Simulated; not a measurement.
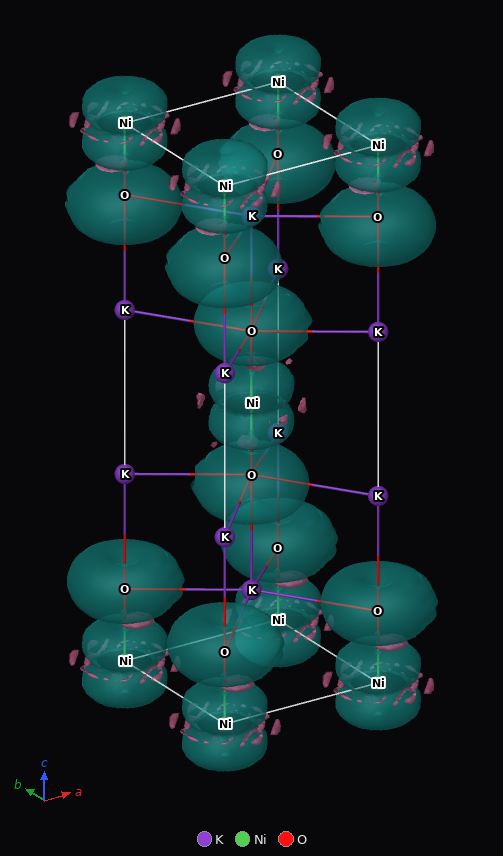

*K$_{2}$NiO$_{2}$. Isosurfaces of the spin density at +0.01 (teal) and −0.01 e/Å³ (pink), seen at an oblique angle. Sticks mark near contacts.*

Space group I4/mmm; spin-polarised.

Method: DFT PBEsol, scalar-relativistic, plane waves, PAW.

Core electrons are frozen (PAW), and the valence fields are smoothed inside the atomic spheres.

```
K Ni O
1.0
     3.91687    0.00000    0.00000
     0.00000    3.91687    0.00000
     0.00000    0.00000   12.61702
K Ni O
4 2 4
Cartesian
  1.9584 1.9584 1.9242
  0.0000 0.0000 8.2327
  0.0000 0.0000 4.3843
  1.9584 1.9584 10.6928
  0.0000 0.0000 0.0000
  1.9584 1.9584 6.3085
  1.9584 1.9584 4.6257
  0.0000 0.0000 10.9342
  0.0000 0.0000 1.6829
  1.9584 1.9584 7.9914
```

Which atoms carry the moments, and with what signs?

The largest spin moments sit on Ni: +1.2 μB (×2); O: +0.3 μB (×4) in one cell of 10 atoms: parallel moments (a ferromagnetic arrangement) in this solution. The cell of the calculation (5 atoms) carries 2.0 μB of net spin moment.

Time and hardware: the PBEsol cell relaxation behind this (5 atoms in its input) took 8.7 min of wall time on one thread of Arm Neoverse V1, with a peak memory of 0.69 GiB. The host was shared, so the time is rough. The program was a development build.
